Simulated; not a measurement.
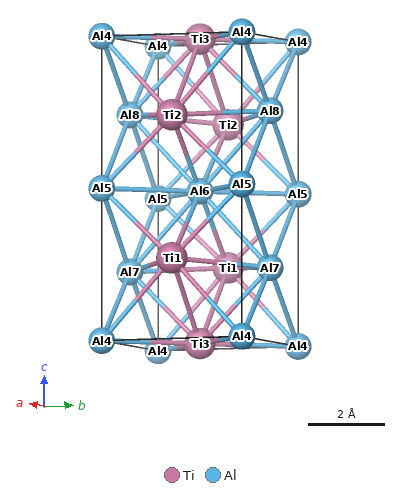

**Figure 1.** The structure of the first run (ball-and-stick view of the cell of the calculation, seen at an oblique angle; atoms are numbered from 1 in the order of the input). An atom can appear more than once, as a periodic image. Near neighbours in the periodic cell (some may lie outside the picture): Ti has 10 Al at 2.72 to 2.94 Å and 2 Ti at 2.90 Å; Ti has 8 Al at 2.80 Å and 4 Ti at 2.90 Å; Al has 4 Al at 2.76 Å and 8 Ti at 2.80 to 2.94 Å; Al has 8 Al at 2.80 to 2.89 Å and 4 Ti at 2.72 to 2.76 Å; Al has 6 Al at 2.76 to 2.89 Å and 6 Ti at 2.80 Å.

## What a change does: geometry relaxation on Ti3Al5

System: Ti3Al5 (8 atoms in the cell).
Method of the first run: DFT LDA, scalar-relativistic, plane waves, PAW, no spin polarisation.

The structure derives from a Materials Project entry. Text and figures count atoms from 1; the logs count them from 0 in places.

**Input file, the first run**
```yaml
crystal:
  lattice:
    - [3.90101378, 0.0, 0.0]
    - [0.0, 4.01393894, 0.0]
    - [0.0, 0.0, 8.0832905]
  atoms:
    - { symbol: Ti, position: [0.0, 0.5, 0.26506523] }
    - { symbol: Ti, position: [0.0, 0.5, 0.73493477] }
    - { symbol: Ti, position: [0.5, 0.5, 0.0] }
    - { symbol: Al, position: [0.0, 0.0, 0.0] }
    - { symbol: Al, position: [0.0, 0.0, 0.5] }
    - { symbol: Al, position: [0.5, 0.5, 0.5] }
    - { symbol: Al, position: [0.5, 0.0, 0.24223368] }
    - { symbol: Al, position: [0.5, 0.0, 0.75776632] }
basis:
  ecutwfc: 420
kpoints:
  mp_grid: { grid: [10, 10, 6] }
hamiltonian:
  xc: lda
scf:
  occupations: { method: gaussian, width: 0.1 }
output:
  forces: true
  stress: true
  eigenvalues: true
relax:
  adjacent_minimum: "off"
  f_tol: 0.01
  max_steps: 60
  cell: { stress_tol: 0.05 }
```

Command:
```bash
dft run input.yaml --threads 2 --pin off --max-ram 5120MiB --backend cpu --events-out ev --progress --plain --runs-dir out
```

Hardware: 2 threads of AMD EPYC (Zen 3), 189 GiB of memory available, shared host.

**Output, shortened to warnings, some set-up lines, iterations and results (the first run)**
```
Basis set: ecut = 420 eV, 2471 PW (Γ)
Symmetry: 8 space group operations
k-points: 144 of 600
Initial density: superposition of atomic densities (neutral atoms: chi_scale 0, normalization atom), corrected by the library's trained network
[...]
SCF iter   1: F=—  HF=-9918.698447 eV  |F-HF|=—  |Δ(HF+E_count)|=         —  Δρ=8.26e-3  dr2=2.40e-1  ethr=1.77e-3  ⟨swp⟩=6.5  Hψ=22436  notcnv=0
SCF iter   2: F=—  HF=-9918.681419 eV  |F-HF|=—  |Δ(HF+E_count)|=   1.70e-2  Δρ=4.12e-3  dr2=6.10e-2  ethr=4.71e-4  ⟨swp⟩=1.0  Hψ=6052  notcnv=0  defer=3
SCF iter   3: F=—  HF=-9918.675316 eV  |F-HF|=—  |Δ(HF+E_count)|=   6.10e-3  Δρ=7.02e-4  dr2=1.52e-3  ethr=1.20e-4  ⟨swp⟩=1.9  Hψ=4946  notcnv=0  defer=3
SCF iter   4: F=—  HF=-9918.675078 eV  |F-HF|=—  |Δ(HF+E_count)|=   2.38e-4  Δρ=2.42e-4  dr2=9.76e-5  ethr=2.99e-6  ⟨swp⟩=2.0  Hψ=5843  notcnv=0  defer=3
SCF iter   5: F=—  HF=-9918.675054 eV  |F-HF|=—  |Δ(HF+E_count)|=   2.41e-5  Δρ=5.44e-5  dr2=5.89e-6  ethr=1.91e-7  ⟨swp⟩=2.2  Hψ=7164  notcnv=0  defer=17
[... 31 lines ...]
SCF iter   4: F=—  HF=-9918.749200 eV  |F-HF|=—  |Δ(HF+E_count)|=   1.40e-9  Δρ=5.53e-7  dr2=3.46e-10  ethr=1.65e-11  ⟨swp⟩=2.9  Hψ=8488  notcnv=0
SCF iter   5: F=-9918.749200 eV  HF=-9918.749200 eV  |F-HF|=3.64e-12  |Δ(HF+E_count)|=  1.38e-10  Δρ=8.20e-8  dr2=1.04e-11  ethr=1.00e-12  ⟨swp⟩=2.0  Hψ=5822  notcnv=0
SCF iter   6: F=-9918.749200 eV  HF=-9918.749200 eV  |F-HF|=1.82e-12  |Δ(HF+E_count)|=    0.00e0  Δρ=1.69e-8  dr2=3.09e-13  ethr=1.00e-12  ⟨swp⟩=2.1  Hψ=13444  notcnv=0
SCF 5 converged in 6 iterations: F = -9918.749200 eV  dr2 = 3.09e-13
relax step   5: F+E_penalty+E_count = -9918.74919990 eV  Δ(F+E_penalty+E_count) = +1.548e-3 eV  max|allowed force component| = 1.769e-3 eV/Å  Δτ_max = 0.0000 Å  P = -0.039 …
basis re-selected at this cell: Δ(F+E_penalty+E_count) = +1.548e-3 eV, ΔP = -0.030 GPa vs the last step (what re-selecting the basis moved, of the pressure what is left beyond the Pulay correction that the steps carried, after the strain that the cell walked since its last selection, with what the …
SCF converged after 6 iterations
Free energy (F): -9918.749200 eV
Harris-Foulkes:  -9918.749200 eV  (|F-HF|=1.82e-12)
Internal energy: -9918.724402 eV  (E = F + TS)
E sigma→0 (E₀):  -9918.736801 eV
Entropy (-TS):   -0.024798 eV (-3.100 meV/atom)
Fermi energy:    10.836719 eV
--- Per-component energies (eV) ---
  E_band       = -457.287083
  E_kinetic    = 944.375569
  E_local      = -3478.041957  (includes V_loc(G=0)·N_el)
  E_nonlocal   = 94.657473
  E_hartree    = 1519.396653
  E_xc         = -491.928567
  E_vxc        = -518.105295  (∫ρ·V_xc dr)
  E_paw        = -5216.707858  (= ΣΔE_a)
  E_vpaw       = -538.966486  (= ΣTr[D̂ρ^β])
  E_aug_tail   = 0.000283  (compensation charges beyond the density's cutoff)
  E_ewald      = -3291.732431
  E_core_change = 1.256434  (= ΣΔE_core)
  E_smearing   = -0.024798  (= −TS)
  E_closure    = -0.000000  (closes the sum)
  Σ components = -9918.749200   (vs F -9918.749200, Δ=0.00e0)
--- Forces (eV/Å), atoms counted from 1 ---
  atom   1  Ti    -0.00000000     0.00000000     0.00059204
  atom   2  Ti     0.00000000    -0.00000000    -0.00059204
  atom   3  Ti     0.00000000     0.00000000     0.00000000
  atom   4  Al    -0.00000000    -0.00000000     0.00000000
  atom   5  Al     0.00000000    -0.00000000     0.00000000
  atom   6  Al    -0.00000000     0.00000000     0.00000000
  atom   7  Al    -0.00000000    -0.00000000    -0.00176890
  atom   8  Al     0.00000000     0.00000000     0.00176890
  max |Σ_I F_I| component: 2.17e-19 eV/Å
--- Stress (GPa, compression-positive) ---
       -0.039527       0.000000       0.000000
        0.000000      -0.039946      -0.000000
        0.000000      -0.000000      -0.036936
  P = ⅓ Tr σ = -0.0388 GPa (-0.388 kbar)
--- Relaxed structure (4 steps of the walk, 4 accepted, 1 SCFs on fresh bases) ---
[...]
```

The input of the second run differs as follows (lines with − go, lines with + come):
```diff
-  ecutwfc: 420
+  ecutwfc: 500
-  xc: lda
+  xc: r2scan
+  write_density: true
+  write_potential: true
+  elf: true
+  volumetric_format: npy
```

How does the second run compare with the first run?

The total energies belong to different methods, so their difference says nothing on which is more stable or more accurate. The volume per atom goes from 15.20 to 15.83 Å³. The functional changes from LDA to r2SCAN. The SCF takes 25 iterations over all geometry steps against 31. On the same kind of shared host the second run took about 1.6 times as long.

**Output, shortened to warnings, some set-up lines, iterations and results (the second run)**
```
Basis set: ecut = 500 eV, 3201 PW (Γ), exchange–correlation on 120×120×240 points (64 copies of the dense FFT grid, shifted against one another)
Symmetry: 8 space group operations
k-points: 144 of 600
Initial density: superposition of atomic densities (neutral atoms: chi_scale 0, normalization atom), corrected by the library's trained network
[...]
SCF iter   1: F=—  HF=-10218.724086 eV  |F-HF|=—  |Δ(HF+E_count)|=         —  Δρ=1.20e-2  dr2=2.47e-1  dr2_τ=6.83e-2  ethr=1.77e-3  ⟨swp⟩=6.6  Hψ=22844  notcnv=0
SCF iter   2: F=—  HF=-10218.832374 eV  |F-HF|=—  |Δ(HF+E_count)|=   1.08e-1  Δρ=7.03e-3  dr2=9.03e-2  dr2_τ=7.97e-3  ethr=4.84e-4  ⟨swp⟩=2.6  Hψ=10415  notcnv=0  defer=276
SCF iter   3: F=—  HF=-10218.826895 eV  |F-HF|=—  |Δ(HF+E_count)|=   5.48e-3  Δρ=3.63e-3  dr2=4.10e-2  dr2_τ=1.10e-3  ethr=1.77e-4  ⟨swp⟩=2.1  Hψ=6516  notcnv=0  defer=276
SCF iter   4: F=—  HF=-10218.825025 eV  |F-HF|=—  |Δ(HF+E_count)|=   1.87e-3  Δρ=1.83e-3  dr2=6.71e-3  dr2_τ=1.92e-4  ethr=8.04e-5  ⟨swp⟩=1.8  Hψ=4867  notcnv=0  defer=276
SCF iter   5: F=—  HF=-10218.824259 eV  |F-HF|=—  |Δ(HF+E_count)|=   7.66e-4  Δρ=4.54e-4  dr2=5.16e-4  dr2_τ=6.17e-6  ethr=1.32e-5  ⟨swp⟩=2.4  Hψ=6612  notcnv=0  defer=276
[... 23 lines ...]
SCF iter   4: F=—  HF=-10218.824593 eV  |F-HF|=—  |Δ(HF+E_count)|=  4.58e-10  Δρ=4.81e-7  dr2=3.35e-10  dr2_τ=2.52e-11  ethr=1.14e-11  ⟨swp⟩=2.0  Hψ=5343  notcnv=0
SCF iter   5: F=—  HF=-10218.824593 eV  |F-HF|=—  |Δ(HF+E_count)|=  6.18e-11  Δρ=3.35e-7  dr2=1.47e-10  dr2_τ=1.56e-11  ethr=1.00e-12  ⟨swp⟩=2.2  Hψ=6573  notcnv=0
SCF iter   6: F=-10218.824593 eV  HF=-10218.824593 eV  |F-HF|=7.28e-12  |Δ(HF+E_count)|=  1.31e-10  Δρ=1.32e-7  dr2=2.16e-11  dr2_τ=1.27e-12  ethr=1.00e-12  ⟨swp⟩=5.5  …
SCF 4 converged in 6 iterations: F = -10218.824593 eV  dr2 = 2.16e-11
relax step   4: F+E_penalty+E_count = -10218.82459329 eV  Δ(F+E_penalty+E_count) = -3.020e-5 eV  max|allowed force component| = 5.865e-4 eV/Å  Δτ_max = 0.0000 Å  P = -0.004 …
basis re-selected at this cell: Δ(F+E_penalty+E_count) = -3.020e-5 eV, ΔP = +0.000 GPa vs the last step (what re-selecting the basis moved, of the pressure what is left beyond the Pulay correction that the steps carried, after the strain that the cell walked since its last selection, with what the …
SCF converged after 6 iterations
Free energy (F): -10218.824593 eV
Harris-Foulkes:  -10218.824593 eV  (|F-HF|=7.28e-12)
Internal energy: -10218.802812 eV  (E = F + TS)
E sigma→0 (E₀):  -10218.813703 eV
Entropy (-TS):   -0.021781 eV (-2.723 meV/atom)
Fermi energy:    10.593802 eV
--- Per-component energies (eV) ---
  E_band       = -523.221545
  E_kinetic    = 939.763587
  E_local      = -3506.190961  (includes V_loc(G=0)·N_el)
  E_nonlocal   = 73.479360
  E_hartree    = 1527.541937
  E_xc         = -465.555720
  E_vxc        = -558.167999  (∫ρ·V_xc dr)
  E_paw        = -5538.312539  (= ΣΔE_a)
  E_vpaw       = -560.590679  (= ΣTr[D̂ρ^β])
  E_aug_tail   = 0.000272  (compensation charges beyond the density's cutoff)
  E_vtau       = 33.401098  (kinetic-family band-sum trace: ∫τ·v_τ [+ j·A + Jᵃ·Aᵃ] dr)
  E_ewald      = -3248.467837
  E_core_change = -1.060912  (= ΣΔE_core)
  E_smearing   = -0.021781  (= −TS)
  E_closure    = 0.000000  (closes the sum)
  Σ components = -10218.824593   (vs F -10218.824593, Δ=0.00e0)
--- Forces (eV/Å), atoms counted from 1 ---
  atom   1  Ti    -0.00000000     0.00000000    -0.00037022
  atom   2  Ti     0.00000000    -0.00000000     0.00037022
  atom   3  Ti     0.00000000     0.00000000     0.00000000
  atom   4  Al    -0.00000000    -0.00000000     0.00000000
  atom   5  Al     0.00000000     0.00000000     0.00000000
  atom   6  Al     0.00000000     0.00000000     0.00000000
  atom   7  Al    -0.00000000    -0.00000000    -0.00058649
  atom   8  Al     0.00000000     0.00000000     0.00058649
  max |Σ_I F_I| component: 6.31e-30 eV/Å
--- Stress (GPa, compression-positive) ---
       -0.004218      -0.000000       0.000000
       -0.000000      -0.001983       0.000000
        0.000000       0.000000      -0.006034
  P = ⅓ Tr σ = -0.0041 GPa (-0.041 kbar)
--- Relaxed structure (3 steps of the walk, 3 accepted, 1 SCFs on fresh bases) ---
  F+E_penalty+E_count = -10218.82459329 eV   max|allowed force component| = 5.865e-4 eV/Å   (the final SCF, on the basis selected at the relaxed cell)
[...]
```

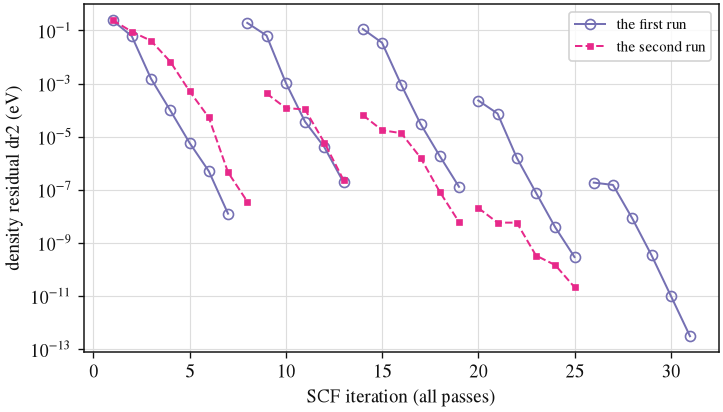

**Figure 2.** Convergence of the two runs: density residual dr2 against the SCF iteration. A break in a curve parts two SCF passes. The first run takes 31 iterations in all, and the second run takes 25.

**The two runs side by side**

```csv
quantity,the first run,the second run
outcome,converged,converged
free energy per atom (eV),−1239.8436,−1277.3531
"energy per atom, smearing taken to zero (eV)",−1239.8421,−1277.3517
gap on the mesh (eV),0.00,0.00
pressure (GPa),−0.04,0.00
volume per atom (Å³),15.20,15.83
largest force (eV/Å),0.002,0.001
SCF iterations,31,25
irreducible k-points,144,144
wall time (shared host),4.1 min,6.5 min
```
